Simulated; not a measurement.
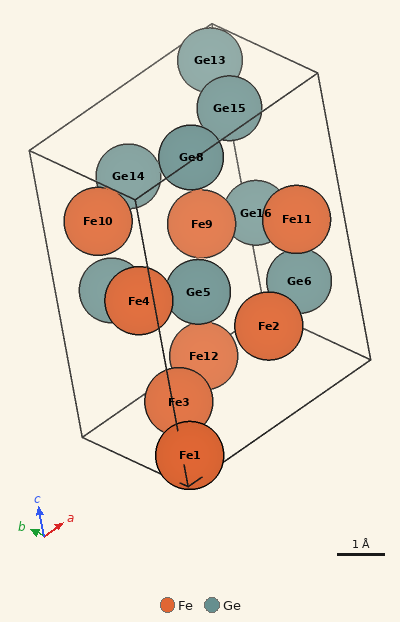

Fig. 1: The structure (spheres-only view of the cell of the calculation, seen slightly off an axis; atoms are numbered from 1 in the order of the input).

**What a change does: single-point calculation on FeGe**

System: FeGe (16 atoms in the cell).
Method of the first run: DFT PBE, scalar-relativistic, plane waves, PAW, spin-polarised.

The structure derives from an entry of the Crystallography Open Database. Text and figures count atoms from 1; the logs count them from 0 in places.

**The input, the first run**
```yaml
crystal:
  lattice:
    - [0.0, 4.6626167221, 4.6626167221]
    - [4.6626167221, 0.0, 4.6626167221]
    - [4.6626167221, 4.6626167221, 0.0]
  atoms:
    - { symbol: Fe, position: [0.0674550664, 0.0674550664, 0.0674550664], spin: 2.5 }
    - { symbol: Fe, position: [0.5674550664, 0.0674550664, 0.2976348007], spin: 2.5 }
    - { symbol: Fe, position: [0.2976348007, 0.5674550664, 0.0674550664], spin: 2.5 }
    - { symbol: Fe, position: [0.0674550664, 0.2976348007, 0.5674550664], spin: 2.5 }
    - { symbol: Ge, position: [0.4208811927, 0.4208811927, 0.4208811927] }
    - { symbol: Ge, position: [-0.0791188073, 0.4208811927, 0.237356422] }
    - { symbol: Ge, position: [0.237356422, -0.0791188073, 0.4208811927] }
    - { symbol: Ge, position: [0.4208811927, 0.237356422, -0.0791188073] }
    - { symbol: Fe, position: [0.5674550664, 0.5674550664, 0.5674550664], spin: 2.5 }
    - { symbol: Fe, position: [1.0674550664, 0.5674550664, 0.7976348007], spin: 2.5 }
    - { symbol: Fe, position: [0.7976348007, 1.0674550664, 0.5674550664], spin: 2.5 }
    - { symbol: Fe, position: [0.5674550664, 0.7976348007, 1.0674550664], spin: 2.5 }
    - { symbol: Ge, position: [0.9208811927, 0.9208811927, 0.9208811927] }
    - { symbol: Ge, position: [0.4208811927, 0.9208811927, 0.737356422] }
    - { symbol: Ge, position: [0.737356422, 0.4208811927, 0.9208811927] }
    - { symbol: Ge, position: [0.9208811927, 0.737356422, 0.4208811927] }
basis:
  ecutwfc: 420
  ecutrho_ratio: 4
kpoints:
  mp_grid: { grid: [6, 6, 6] }
hamiltonian:
  xc: pbe
scf:
  occupations: { method: gaussian, width: 0.05 }
  lower_state_search: "off"
output:
  forces: true
  stress: true
  eigenvalues: true
  populations: true
magnetization:
  spin_polarized: true
```

Launched with:
```bash
dft run input.yaml --threads 4 --pin off --max-ram 10240MiB --backend cpu --events-out ev --progress --plain --runs-dir out
```

Hardware: 4 threads of Intel Xeon (Granite Rapids), 64 GiB of memory available, shared host.

**Output, shortened to warnings, some set-up lines, iterations and results (the first run)**
```
Basis set: ecut = 420 eV, 3839 PW (Γ), exchange–correlation on 90×90×90 points (8 copies of the dense FFT grid, shifted against one another)
Symmetry: 24 space group operations
k-points: 18 of 216 (time reversal used)
Initial density: superposition of atomic densities (chi_scale 0.1, normalization cell)
[...]
SCF iter   1: F=—  HF=-70206.763143 eV  |F-HF|=—  |Δ(HF+E_count)|=         —  Δρ=9.13e-2 (↑4.09e-2 ↓9.13e-2)  dr2=1.78e1  dr2_m=6.69e0  M=10.852 μB ∫|m|=13.606 μB  β_m=0.30  …
SCF iter   2: F=—  HF=-70205.285339 eV  |F-HF|=—  |Δ(HF+E_count)|=    1.48e0  Δρ=5.68e-2 (↑5.68e-2 ↓3.75e-2)  dr2=3.39e0  dr2_m=3.41e0  M=10.985 μB ∫|m|=13.736 μB  β_m=0.30  …
SCF iter   3: F=—  HF=-70205.189195 eV  |F-HF|=—  |Δ(HF+E_count)|=   9.61e-2  Δρ=4.02e-2 (↑4.02e-2 ↓3.47e-2)  dr2=2.21e0  dr2_m=2.23e0  M=10.500 μB ∫|m|=13.323 μB  β_m=0.30  …
SCF iter   4: F=—  HF=-70204.763550 eV  |F-HF|=—  |Δ(HF+E_count)|=   4.26e-1  Δρ=2.56e-2 (↑2.56e-2 ↓2.19e-2)  dr2=1.06e-1  dr2_m=1.03e0  M=10.544 μB ∫|m|=13.368 μB  β_m=0.30  …
SCF iter   5: F=—  HF=-70204.866773 eV  |F-HF|=—  |Δ(HF+E_count)|=   1.03e-1  Δρ=2.02e-2 (↑2.02e-2 ↓2.01e-2)  dr2=2.40e-2  dr2_m=7.44e-1  M=10.226 μB ∫|m|=13.042 μB  β_m=0.30 …
[... 11 lines ...]
SCF iter  17: F=—  HF=-70205.174465 eV  |F-HF|=—  |Δ(HF+E_count)|=   2.47e-4  Δρ=7.74e-5 (↑5.41e-5 ↓7.74e-5)  dr2=1.31e-5  dr2_m=2.66e-6  M=8.349 μB ∫|m|=10.422 μB  β_m=0.79  …
SCF iter  18: F=—  HF=-70205.174462 eV  |F-HF|=—  |Δ(HF+E_count)|=   3.05e-6  Δρ=6.21e-5 (↑2.87e-5 ↓6.21e-5)  dr2=2.18e-6  dr2_m=3.59e-6  M=8.349 μB ∫|m|=10.420 μB  β_m=0.80  …
SCF iter  19: F=—  HF=-70205.174462 eV  |F-HF|=—  |Δ(HF+E_count)|=   4.78e-7  Δρ=1.30e-5 (↑1.30e-5 ↓4.20e-6)  dr2=2.79e-7  dr2_m=1.13e-7  M=8.350 μB ∫|m|=10.422 μB  β_m=0.90  …
SCF iter  20: F=-70205.174462 eV  HF=-70205.174462 eV  |F-HF|=2.02e-8  |Δ(HF+E_count)|=   2.36e-9  Δρ=2.70e-6 (↑2.70e-6 ↓1.02e-6)  dr2=1.86e-8  dr2_m=3.17e-9  M=8.350 μB …
SCF 1 converged in 20 iterations: F = -70205.174462 eV  dr2 = 1.86e-8
SCF converged after 20 iterations
Magnetization: 8.3500 μB (124.1750 up, 115.8250 down)
Absolute magnetization: 10.4240 μB (∫|ρ↑−ρ↓|, with the PAW one-centre terms)
Spin contamination: 0.2259 ħ² per cell (⟨S²⟩ above its minimum at these occupations)
Per-site moments (μB) at R_I (Å): [(1.1481802306903646, 0.9765643332537198), (1.1481802306903655, 0.9765643332537198), (1.1481802306903657, 0.9765643332537198), (1.1481802306903641, 0.9765643332537198), (-0.05172415320057481, 0.9765643332537194), (-0.05172415320057488, 0.9765643332537194), …
Free energy (F): -70205.174462 eV
Harris-Foulkes:  -70205.174462 eV  (|F-HF|=2.02e-8)
Internal energy: -70205.158894 eV  (E = F + TS)
E sigma→0 (E₀):  -70205.166678 eV
Entropy (-TS):   -0.015568 eV (-0.973 meV/atom)
Fermi energy:    17.112390 eV
--- Per-component energies (eV) ---
  E_band       = -2128.361249
  E_kinetic    = 3741.987517
  E_local      = -32492.349402  (includes V_loc(G=0)·N_el)
  E_nonlocal   = 5097.605125
  E_hartree    = 14090.877702
  E_xc         = -1561.912511
  E_vxc        = -1751.535085  (∫ρ·V_xc dr)
  E_paw        = -27095.875820  (= ΣΔE_a)
  E_vpaw       = -4905.817219  (= ΣTr[D̂ρ^β])
  E_aug_tail   = 0.009316  (compensation charges beyond the density's cutoff)
  E_ewald      = -31985.500820
  E_smearing   = -0.015568  (= −TS)
  E_closure    = 0.000000  (closes the sum)
  Σ components = -70205.174462   (vs F -70205.174462, Δ=0.00e0)
--- Forces (eV/Å), atoms counted from 1 ---
  atom   1  Fe    -0.00748468    -0.00748468    -0.00748468
  atom   2  Fe     0.00748468     0.00748468    -0.00748468
  atom   3  Fe    -0.00748468     0.00748468     0.00748468
  atom   4  Fe     0.00748468    -0.00748468     0.00748468
  atom   5  Ge    -0.00503522    -0.00503522    -0.00503522
  atom   6  Ge     0.00503522     0.00503522    -0.00503522
  atom   7  Ge    -0.00503522     0.00503522     0.00503522
  atom   8  Ge     0.00503522    -0.00503522     0.00503522
  atom   9  Fe    -0.00748468    -0.00748468    -0.00748468
  atom  10  Fe     0.00748468     0.00748468    -0.00748468
  atom  11  Fe    -0.00748468     0.00748468     0.00748468
  atom  12  Fe     0.00748468    -0.00748468     0.00748468
  atom  13  Ge    -0.00503522    -0.00503522    -0.00503522
  atom  14  Ge     0.00503522     0.00503522    -0.00503522
[...]
```

For the second run the input was changed thus:
```diff
-    - { symbol: Fe, position: [0.5674550664, 0.5674550664, 0.5674550664], spin: 2.5 }
-    - { symbol: Fe, position: [1.0674550664, 0.5674550664, 0.7976348007], spin: 2.5 }
-    - { symbol: Fe, position: [0.7976348007, 1.0674550664, 0.5674550664], spin: 2.5 }
-    - { symbol: Fe, position: [0.5674550664, 0.7976348007, 1.0674550664], spin: 2.5 }
+    - { symbol: Fe, position: [0.5674550664, 0.5674550664, 0.5674550664], spin: -2.5 }
+    - { symbol: Fe, position: [1.0674550664, 0.5674550664, 0.7976348007], spin: -2.5 }
+    - { symbol: Fe, position: [0.7976348007, 1.0674550664, 0.5674550664], spin: -2.5 }
+    - { symbol: Fe, position: [0.5674550664, 0.7976348007, 1.0674550664], spin: -2.5 }
```

How does the second run compare with the first run?

The energy is the same within 0.01 meV per atom. The net moment of the cell goes from 8.35 to −8.35 μB. The SCF takes 90 iterations against 20. The irreducible k-points go from 18 to 40. On the same kind of shared host the second run took about 19 times as long.

**Output, shortened to warnings, some set-up lines, iterations and results (the second run)**
```
WARN: the starting moments were not kept: 4 of 8 ended reversed and 4 kept their direction, counting a site from 0.1 of the cell's largest site moment. The largest reversed, site 3 (counted from 0, in the order of the report's site_moments_mub), started with +2.5 μB and closes at -1.1e0 μB in its sphere. The starting moments cancel, and the net magnetisation is 8.4e0 μB in size, over 0.1 of its …
Basis set: ecut = 420 eV, 3839 PW (Γ), exchange–correlation on 90×90×90 points (8 copies of the dense FFT grid, shifted against one another)
Symmetry: 3 space group operations
k-points: 40 of 216 (time reversal used)
Initial density: superposition of atomic densities (chi_scale 0.1, normalization cell)
[...]
SCF iter   1: F=—  HF=-70206.397591 eV  |F-HF|=—  |Δ(HF+E_count)|=         —  Δρ=6.50e-2 (↑6.50e-2 ↓6.50e-2)  dr2=1.69e1  dr2_m=5.29e0  M=-0.000 μB ∫|m|=13.853 μB  β_m=0.30  …
SCF iter   2: F=—  HF=-70204.829022 eV  |F-HF|=—  |Δ(HF+E_count)|=    1.57e0  Δρ=4.54e-2 (↑4.54e-2 ↓4.54e-2)  dr2=3.38e0  dr2_m=2.87e0  M=0.000 μB ∫|m|=13.938 μB  β_m=0.30  …
SCF iter   3: F=—  HF=-70204.697710 eV  |F-HF|=—  |Δ(HF+E_count)|=   1.31e-1  Δρ=3.64e-2 (↑3.64e-2 ↓3.64e-2)  dr2=2.76e0  dr2_m=1.92e0  M=-0.000 μB ∫|m|=13.540 μB  β_m=0.30  …
SCF iter   4: F=—  HF=-70204.671059 eV  |F-HF|=—  |Δ(HF+E_count)|=   2.67e-2  Δρ=3.86e-2 (↑3.86e-2 ↓3.86e-2)  dr2=6.61e0  dr2_m=1.46e0  M=0.001 μB ∫|m|=13.149 μB  β_m=0.30  …
SCF iter   5: F=—  HF=-70204.351233 eV  |F-HF|=—  |Δ(HF+E_count)|=   3.20e-1  Δρ=1.85e-2 (↑1.85e-2 ↓1.85e-2)  dr2=7.39e-2  dr2_m=6.11e-1  M=-0.000 μB ∫|m|=13.188 μB  β_m=0.30 …
[... 81 lines ...]
SCF iter  87: F=—  HF=-70205.174463 eV  |F-HF|=—  |Δ(HF+E_count)|=   2.53e-5  Δρ=6.77e-5 (↑6.77e-5 ↓3.18e-5)  dr2=3.06e-5  dr2_m=8.75e-7  M=-8.350 μB ∫|m|=10.423 μB  …
SCF iter  88: F=—  HF=-70205.174462 eV  |F-HF|=—  |Δ(HF+E_count)|=   1.61e-6  Δρ=1.84e-5 (↑1.84e-5 ↓1.30e-5)  dr2=5.08e-7  dr2_m=4.11e-7  M=-8.350 μB ∫|m|=10.423 μB  …
SCF iter  89: F=-70205.174462 eV  HF=-70205.174462 eV  |F-HF|=7.93e-9  |Δ(HF+E_count)|=   2.11e-7  Δρ=1.70e-6 (↑1.68e-6 ↓1.70e-6)  dr2=1.00e-8  dr2_m=3.99e-9  M=-8.350 μB …
SCF iter  90: F=-70205.174462 eV  HF=-70205.174462 eV  |F-HF|=7.95e-9  |Δ(HF+E_count)|=    0.00e0  Δρ=1.70e-6 (↑1.68e-6 ↓1.70e-6)  dr2=1.00e-8  dr2_m=3.99e-9  M=-8.350 μB …
SCF 1 converged in 90 iterations: F = -70205.174462 eV  dr2 = 1.00e-8
SCF converged after 90 iterations
Magnetization: -8.3500 μB (115.8250 up, 124.1750 down)
Absolute magnetization: 10.4241 μB (∫|ρ↑−ρ↓|, with the PAW one-centre terms)
Spin contamination: 0.2259 ħ² per cell (⟨S²⟩ above its minimum at these occupations)
Per-site moments (μB) at R_I (Å): [(-1.1480356634547004, 0.9765643329205892), (-1.1481231187297845, 0.9765643333647633), (-1.148123118729785, 0.9765643333647633), (-1.1481231187297851, 0.9765643333647633), (0.05172593716541144, 0.9765643329205889), (0.05172653037491739, 0.9765643333647628), …
Free energy (F): -70205.174462 eV
Harris-Foulkes:  -70205.174462 eV  (|F-HF|=7.95e-9)
Internal energy: -70205.158894 eV  (E = F + TS)
E sigma→0 (E₀):  -70205.166678 eV
Entropy (-TS):   -0.015568 eV (-0.973 meV/atom)
Fermi energy:    17.112422 eV
--- Per-component energies (eV) ---
  E_band       = -2128.358792
  E_kinetic    = 3741.987379
  E_local      = -32492.329272  (includes V_loc(G=0)·N_el)
  E_nonlocal   = 5097.599841
  E_hartree    = 14090.861346
  E_xc         = -1561.913358
  E_vxc        = -1751.536183  (∫ρ·V_xc dr)
  E_paw        = -27095.873327  (= ΣΔE_a)
  E_vpaw       = -4905.811091  (= ΣTr[D̂ρ^β])
  E_aug_tail   = 0.009316  (compensation charges beyond the density's cutoff)
  E_ewald      = -31985.500820
  E_smearing   = -0.015568  (= −TS)
  E_closure    = -0.000000  (closes the sum)
  Σ components = -70205.174462   (vs F -70205.174462, Δ=0.00e0)
--- Forces (eV/Å), atoms counted from 1 ---
  atom   1  Fe    -0.00745633    -0.00745633    -0.00745633
  atom   2  Fe     0.00747426     0.00747469    -0.00751768
  atom   3  Fe    -0.00751768     0.00747426     0.00747469
  atom   4  Fe     0.00747469    -0.00751768     0.00747426
  atom   5  Ge    -0.00507636    -0.00507636    -0.00507636
  atom   6  Ge     0.00494448     0.00505625    -0.00499876
  atom   7  Ge    -0.00499876     0.00494448     0.00505625
  atom   8  Ge     0.00505625    -0.00499876     0.00494448
  atom   9  Fe    -0.00749810    -0.00749810    -0.00749810
  atom  10  Fe     0.00746571     0.00749384    -0.00744309
  atom  11  Fe    -0.00744309     0.00746571     0.00749384
  atom  12  Fe     0.00749384    -0.00744309     0.00746571
  atom  13  Ge    -0.00496742    -0.00496742    -0.00496742
  atom  14  Ge     0.00511123     0.00499350    -0.00506104
[...]
```

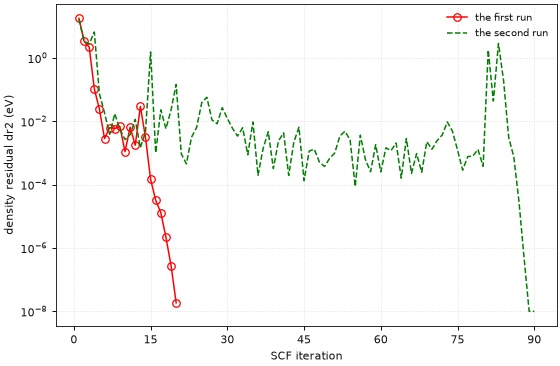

Fig. 2: Convergence of the two runs: density residual dr2 against the SCF iteration. The first run takes 20 iterations in all, and the second run takes 90.

**The two runs side by side**

```csv
quantity,the first run,the second run
outcome,converged,converged
free energy per atom (eV),−4387.8234,−4387.8234
"energy per atom, smearing taken to zero (eV)",−4387.8229,−4387.8229
gap on the mesh (eV),0.00,0.00
net moment of the cell (μB),8.35,−8.35
absolute moment of the cell (μB),10.42,10.42
pressure (GPa),0.01,0.01
largest force (eV/Å),0.013,0.013
SCF iterations,20,90
irreducible k-points,18,40
plane waves at Γ,3839,3839
wall time (shared host),39 s,13 min
```

For the second run: Warnings: starting moments were lost or changed.
